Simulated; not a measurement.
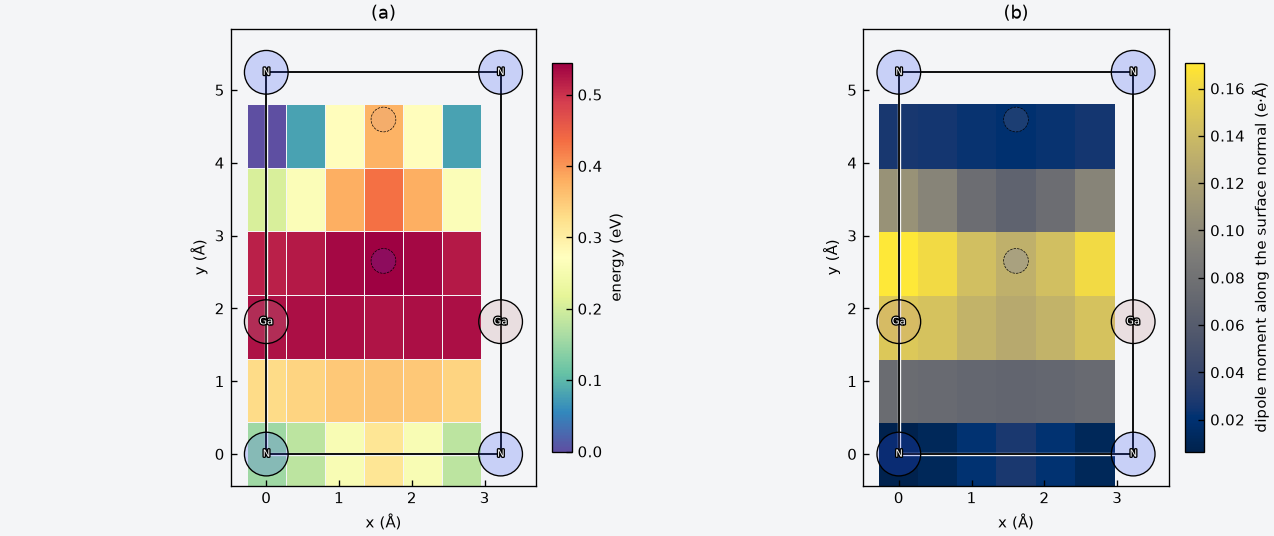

Mg on a GaN(100) slab cut from the P6_3mc phase, its upper half relaxed before the scan (16 atoms of substrate and one adsorbate in a 2 × 1 cell). Mg is moved over the surface cell; relaxed at each place: the height of the adsorbate's atoms; substrate rigid; the origin of the map has the adsorbate above N15. Places are given modulo a cell vector. The map is drawn in real space over the plane of the surface. The scan uses a 6 × 6 grid; 24 points were computed and 12 follow by symmetry. Places are given in fractions of the 1 × 1 surface cell. Energies are in eV, from the lowest grid point. Method: DFT PBE, scalar-relativistic, plane waves, PAW. Settings: cutoff 420 eV, k-mesh 4×5×1, gaussian smearing 0.05 eV, no spin polarisation.

Panel (a) is the energy; panel (b) is the computed dipole moment along the surface normal, in e·Å.

Drawn: one coloured cell a grid point, labelled circles for the atoms of the top layer and small ones for the second layer, the outline of one cell of the plane.

Question: How does the dipole moment along the surface normal vary over the map, and what is it at the lowest grid point?

Answer: It runs from 0.01 e·Å at the top site over a surface N atom, (0/6, 0/6) of the cell vectors to 0.17 e·Å at (0/6, 3/6) of the cell vectors [nearest 1 Ga at 2.95 Å]. At the lowest grid point, (0/6, 5/6) of the cell vectors [nearest 1 N at 2.12 Å], it is 0.03 e·Å.

PAW datasets: the set soft_1.

Run time: the run behind this (17 atoms in its input) took 45 min of wall time on 4 threads of Arm Neoverse N1. Command: `dft run input.yaml --threads 4 --pin off --max-ram 12288MiB --backend cpu --events-out ev --progress --plain --runs-dir out`. The host was shared, so the time is rough. The program was a development build.
